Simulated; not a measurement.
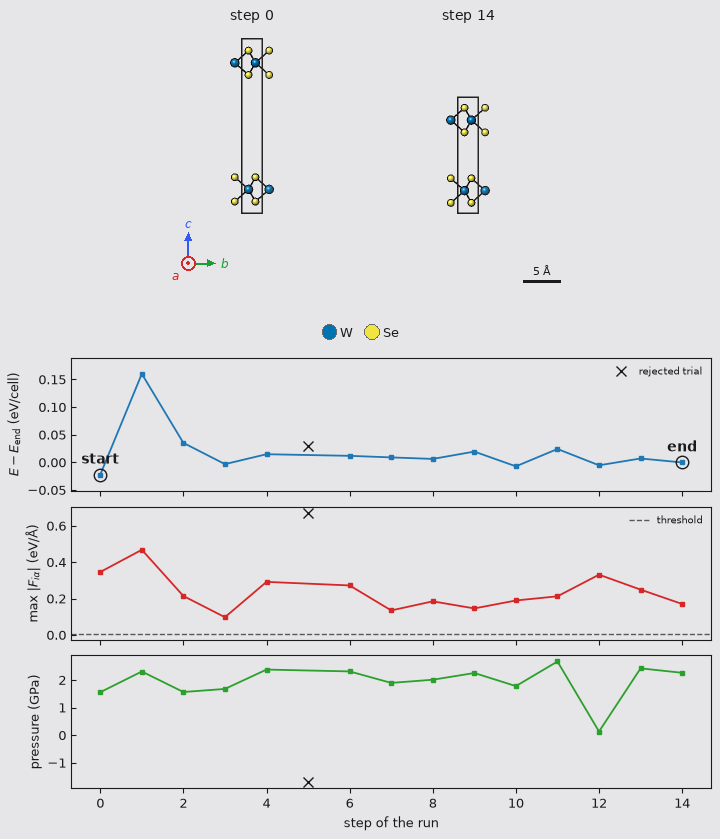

First and last geometry of a relaxation of solid WSe2 (set up in P-3m1), with the history of the run. A ball-and-stick model of the cell of the calculation, seen along the a axis.

Case: relaxed at 2 GPa.

All numbers below come from DFT PBEsol, scalar-relativistic, plane waves, PAW.

Input
```yaml
crystal:
  lattice:
    - [3.2498660137, 0.0, 0.0]
    - [-1.6249330068, 2.8144665267, 0.0]
    - [0.0, 0.0, 23.8313404124]
  atoms:
    - { symbol: W, position: [0.6666666667, 0.3333333333, 0.1376486574] }
    - { symbol: W, position: [0.3333333333, 0.6666666667, 0.8623513426] }
    - { symbol: Se, position: [0.3333333333, 0.6666666667, 0.2073654504] }
    - { symbol: Se, position: [0.6666666667, 0.3333333333, 0.9321646903] }
    - { symbol: Se, position: [0.3333333333, 0.6666666667, 0.0678353097] }
    - { symbol: Se, position: [0.6666666667, 0.3333333333, 0.7926345496] }
basis:
  ecutwfc: 420
kpoints:
  mp_grid: { grid: [12, 12, 2] }
hamiltonian:
  xc: pbesol
scf:
  occupations: { method: gaussian, width: 0.02 }
output:
  forces: true
  stress: true
  eigenvalues: true
  write_density: true
  write_potential: true
  elf: true
  volumetric_format: npy
relax:
  adjacent_minimum: "off"
  f_tol: 0.008
  max_steps: 50
  cell: { stress_tol: 0.08, p_target: 2.0 }
```

Launched with:
```bash
dft run input.yaml --threads 1 --pin off --max-ram 2560MiB --backend cpu --events-out ev --progress --plain --runs-dir out
```

### What do the curves and the structures tell?

The run was cut off at its time limit before the relaxation converged, so the last structure is only a point on the way. The largest moves relative to the cell, 1.50 Å, are those of Se3 and Se6. Se6 goes along −c. Largest moves by element: Se 1.50 Å, W 0.93 Å. The volume changes by −33.8 %, with a = b 3.250 → 3.243 Å (−0.2 %), c 23.831 → 15.848 Å (−33.5 %). Some distances before and after: W1–Se3 2.506 → 2.511 Å. The space group stays P-3m1 (No. 164). After 13 accepted moves (14 points after the start) the energy has risen by 22.0 meV per cell of the calculation. With the target pressure of 2 GPa, the enthalpy E + pV changes by −0.897 eV per cell of the calculation. Largest force component: 0.35 eV/Å at the start, 0.17 eV/Å at the end. Pressure: 1.56 GPa at the start and 2.26 GPa at the end. The line search rejected the trial step at point 5 of the run, counted from 0. The run took 8.5 min on 1 thread of Intel(R) Xeon(R) Platinum 8259CL CPU @ 2.50GHz (Skylake/Cascade Lake) (shared host), peak memory 0.74 GiB.
